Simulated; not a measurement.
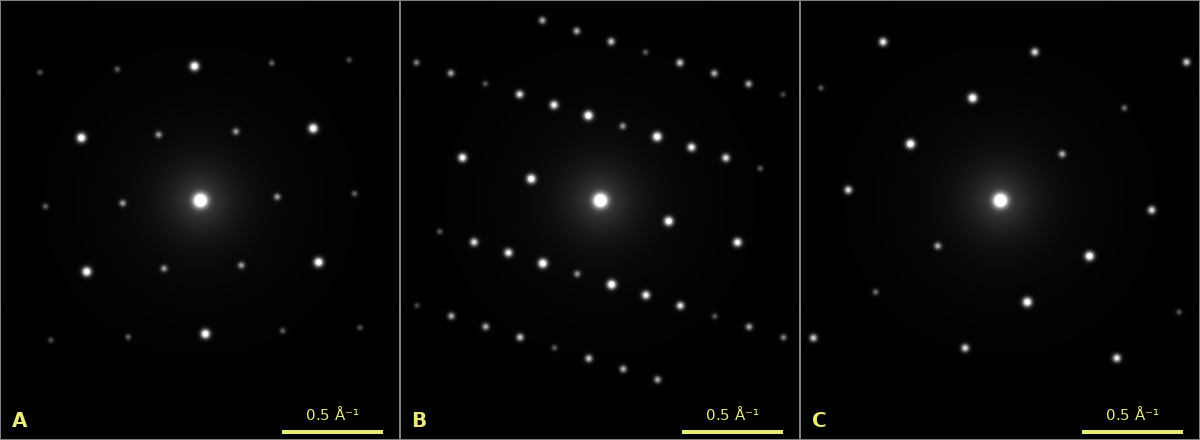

Kinematic zone-axis patterns, calculated for 200 keV electrons with B = 0.5 Å².

All three come from NbN, space group P6_3/mmc (No. 194), a = 2.99 Å, c = 5.56 Å (hexagonal axes). Structure: the end point of a relaxation with the program, DFT, PAW plane waves, pbe, spin-orbit.

> Assign the zone axes [001], [100], [201] to A, B and C.

A is [001]: hexagonal net of 1 -1 0 at d = 2.59 Å and 1 0 0 at d = 2.59 Å, at 60.0°. B is [100]: rectangular net of 0 0 1 (itself extinct) at d = 5.56 Å and 0 1 0 at d = 2.59 Å, at 90.0°. C is [201]: centred rectangular net of 0 1 0 at d = 2.59 Å and 1 0 -2 at d = 1.89 Å, at 68.5°.

Timing: the run behind this (4 atoms in its input) needed 84 s (wall time) on 2 threads (processor not recorded). The program was a development build.
